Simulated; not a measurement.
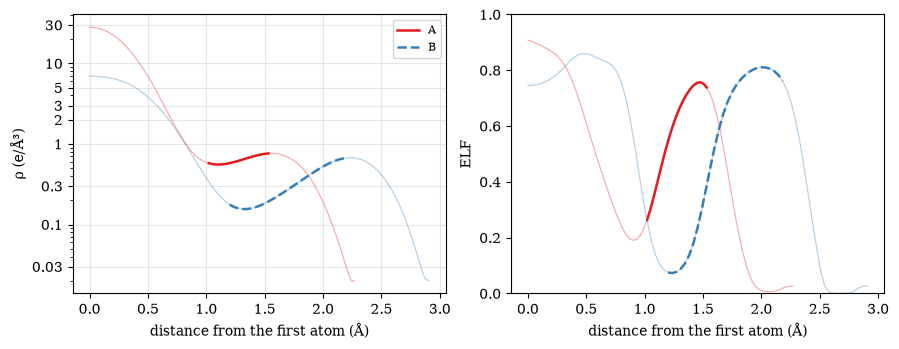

Figure 1: CaMn$_{2}$P$_{2}$. Valence charge density (pseudo) and electron localisation function along straight lines between neighbouring atoms. Thin, pale parts lie inside the atomic spheres.

Space group P-3m1; a cell that goes back to a database of computed crystals (as listed there, or changed since), not necessarily the ambient phase; not relaxed (largest force 0.3 eV/Å); computed pressure about −5 GPa in this cell; spin-polarised.

All numbers below come from an electronic-structure code, Kohn-Sham DFT of a periodic cell, PBEsol, built-in PAW.

Core electrons are frozen (PAW), and the valence fields are smoothed inside the atomic spheres.

**Which curve belongs to which contact (Ca–P and Mn–P)? The first atom named is at distance zero.**

Curve A: Mn–P (2.27 Å): ρ at the midpoint is about 0.56 e/Å³; the ELF peaks at about 0.75 in the valence shell of P, 0.8 Å from its nucleus, and is about 0.45 at the midpoint. Curve B: Ca–P (2.91 Å): the density is about 0.17 e/Å³ at the midpoint; the ELF peaks at about 0.80 in the valence shell of P, 0.9 Å from its nucleus, and is about 0.25 at the midpoint.

Cost: the PBEsol single point behind this (5 atoms in its input) needed 6 s on 2 threads of Arm Neoverse V2, with a peak memory of 0.43 GiB. Command: `dft run input.yaml --threads 2 --pin off --max-ram 5632MiB --backend cpu --events-out ev --progress --plain --runs-dir out`. The host was shared with other jobs. The program was a development build.
